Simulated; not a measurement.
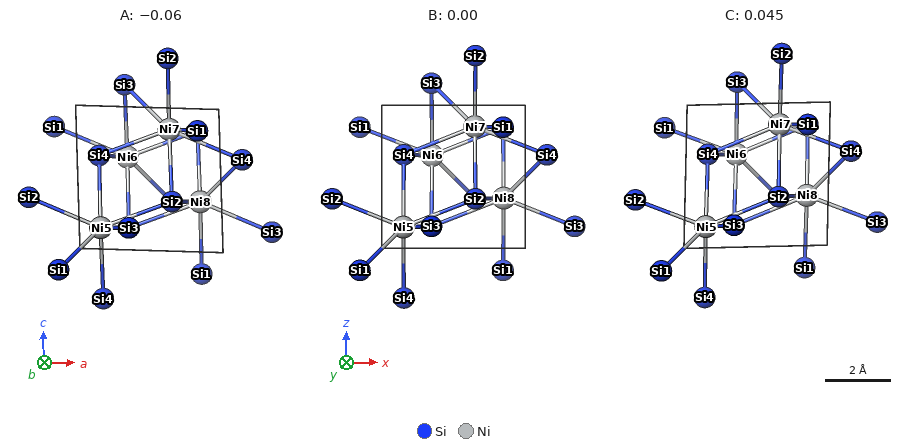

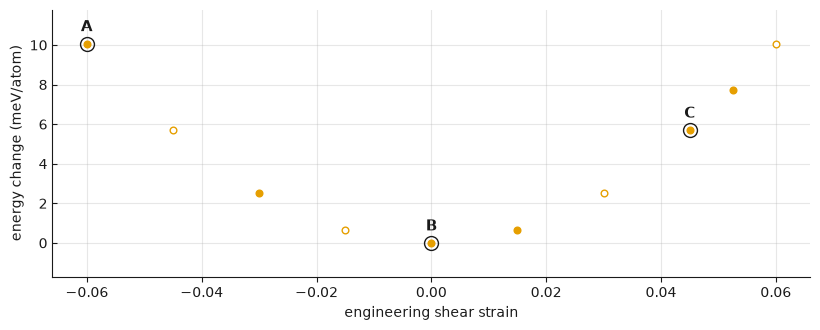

Solid SiNi (P2_13): the cell is strained in shear in the xz plane, with the atoms kept at their fractional coordinates. x, y and z are the Cartesian axes of the input. The lettered frames are marked on the plot. Hollow markers are points alike by symmetry, not computed again. The picture is a ball-and-stick view of the cell of the calculation, seen along the b axis.

Computed with DFT PBEsol, scalar-relativistic, plane waves, PAW. Settings: plane-wave cutoff 420 eV; k-point mesh 10 × 10 × 10; occupations gaussian; smearing width 0.15 eV; no spin polarisation. Energies (free energies at the smearing named) are counted from the relaxed crystal.

What does the scan show?

Of the computed points the lowest is at the strain 0.00, 0.0 meV/atom. At the ends of the scan the energy is 10.1 meV/atom (−0.06) and 10.1 meV/atom (0.06). The curvature at zero strain, (1/V) d²E/dε², is about 81 GPa; it is C₅₅ with clamped ions. The distortion takes the space group from P2_13 to P2_1. At the strain −0.06 the cell of the drawing goes a 4.468 → 4.470 Å, c 4.468 → 4.470 Å, β 90.0° → 93.4°.

The computed points:

```tsv
engineering shear strain	energy change (meV/atom)
−0.0600	10.1
−0.0450	5.7
−0.0300	2.5
−0.0150	0.6
0.0000	0.0
0.0150	0.6
0.0300	2.5
0.0450	5.7
0.0525	7.7
0.0600	10.1
```

Points that are alike by symmetry were computed once.

Limits of the set-up: an element that often carries a moment was run without spin polarisation.

Run times: 6 of the runs behind this (PBEsol single point; inputs of 8 atoms) needed 14 to 72 s of wall time each (median 54 s), on 2 threads of Intel Xeon Platinum 8259CL (Skylake/Cascade Lake) or virtual AMD Turin (Zen 5). Launch command: `dft run input.yaml --threads 2 --pin off --max-ram 5120MiB --backend cpu --events-out ev --progress --plain --runs-dir out`. The hosts were shared, so the times are rough. The program was a development build.
